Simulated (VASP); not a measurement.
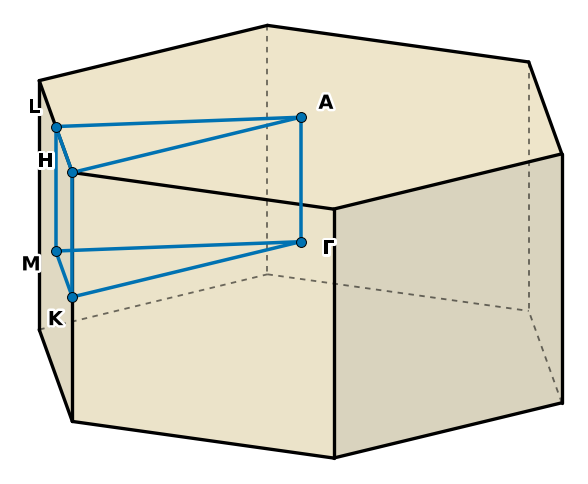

The figure shows the first Brillouin zone with its special points and a band path. Crystal: HfS2, the geometry relaxed with VASP 6.6.1, VASP Kohn-Sham DFT of a periodic cell, PBE with D4, VASP PAW PBE potentials, recommended. Symmetry computed with spglib at a tolerance of 0.002 Å; standard conventional cell.

Labels and path follow the convention of Hinuma et al. (2017), as computed by seekpath.

Q: Which Bravais lattice has this zone?

A: A primitive hexagonal lattice (hP; extended symbol hP2). The zone is a hexagonal prism in its combinatorial type: 8 faces (6 with 4 edges, 2 with 6 edges), 18 edges, 12 vertices.

Q: Write the standard path through the labelled points.

A: Γ–M–K–Γ–A–L–H–A | L–M | H–K

Timing: the PBE+D4 cell relaxation behind this (3 atoms in its input) took 2 min (wall time) on one MPI rank of Intel Xeon 6975P-C (Granite Rapids). Command: `mpirun -np 1 vasp_std > vasp.out`. The host was shared with other jobs.
